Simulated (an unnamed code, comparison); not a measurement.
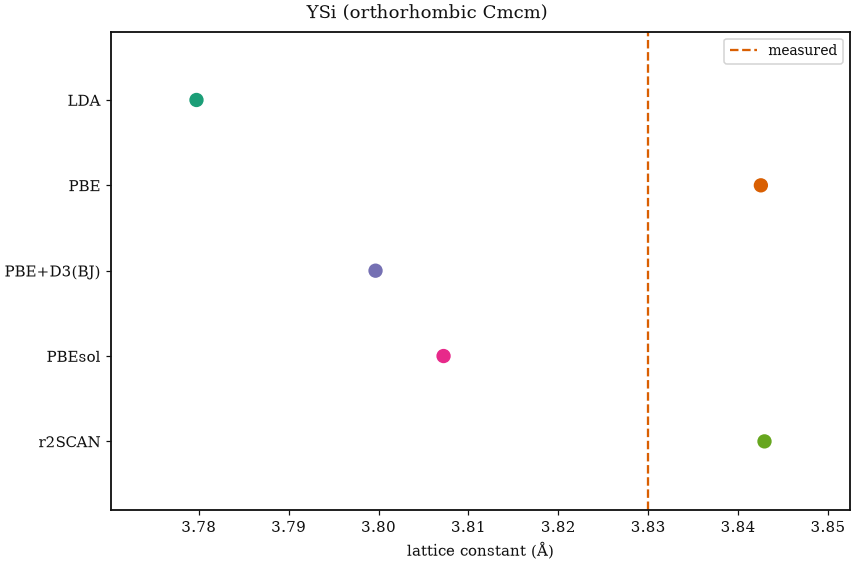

The figure shows the lattice constant c (Cmcm, standard setting) by several levels of theory beside the measured value for YSi (orthorhombic Cmcm), space group Cmcm (No. 63).

Method: density functional and related methods for the ideal system with static nuclei, beside a published experiment (unnamed code).

- measurement temperature: 300 K

The measurement: powder XRD, Rietveld; crushed Czochralski single crystal.

Settings: LDA: 420 eV, k mesh 10×10×12, own relaxed cell; PBE: 420 eV, k mesh 10×10×12, own relaxed cell; PBE+D3(BJ): 420 eV, k mesh 10×10×12, own relaxed cell; PBEsol: 420 eV, k mesh 10×10×12, own relaxed cell; r2SCAN: 500 eV, k mesh 10×10×12, own relaxed cell.

Q: What is the measured value?

A: The measured value is 3.830 Å.

Q: Which level comes nearest, and how far is each from the measurement?

A: About equally near: PBE; r2SCAN. From nearest to farthest: PBE 3.843 (+0.3 %); r2SCAN 3.843 (+0.3 %); PBEsol 3.807 (−0.6 %); PBE+D3(BJ) 3.800 (−0.8 %); LDA 3.780 (−1.3 %) (values in Å).

Q: Do the levels err to one side?

A: The measurement lies within the span of the levels: LDA falls short and PBE overshoots, the usual pattern of over- and underbinding.

Note: about the measurement and the calculation: same cell edge in the same Cmcm setting; measured at 300 K, computed with static nuclei; runs made as convergence tests (coarser mesh, lower cutoff, thinner slab) are left out here.

Notes kept with the whole set of runs made for this paper; some concern runs or levels that aren't shown here:
- Warning in the output of PBE, cutoff lowered to 240 eV probe on 4×4×6, PBE, cutoff lowered to 240 eV relax on 10×10×12, PBE, cutoff lowered to 240 eV tightm on 10×10×12: Warning: basis.ecutwfc = 240 eV is below the records' recommended 420 eV, and the density's cutoff is lower with it unless basis.ecutrho_ratio is high enough to keep the records' density cutoff: compare with a run at a higher cutoff
- The levels marked 'coarse k mesh' or 'cutoff lowered' are unconverged on purpose, to show what the saving costs.
- The runs used are flagged as follows: the cutoff lies below the one recommended for the datasets (PBE, cutoff lowered to 240 eV probe on 4×4×6, PBE, cutoff lowered to 240 eV relax on 10×10×12, PBE, cutoff lowered to 240 eV tightm on 10×10×12).
- The levels differ in their occupations: smearing of 0.15 eV for PBE, coarse k mesh, PBE, cutoff lowered to 240 eV; smearing of 0.1 eV for LDA, PBE, PBE+D3(BJ), PBEsol, r2SCAN.

Wall-clock times with 4 atoms in the input, where recorded: PBE single point (3 runs), 1.3 to 3.6 s each on 1 to 2 threads; PBE cell relaxation (5 runs), 15 s to 1.8 min each on 1 to 2 threads; PBEsol cell relaxation, 52 s on 2 threads; LDA cell relaxation, 58 s on 2 threads; PBE+D3(BJ) cell relaxation, 64 s on 2 threads; r2SCAN cell relaxation, 99 s on 2 threads. They ran on Arm Neoverse V2 or Intel Xeon Platinum 8488C (Sapphire Rapids). Launch command of the longest: `dft run input.yaml --threads 1 --pin off --max-ram 2560MiB --backend cpu --events-out ev --progress --plain --runs-dir out`. The times give a sense of scale, and aren't a controlled comparison. The hosts were shared, and the unnamed code was a development build.
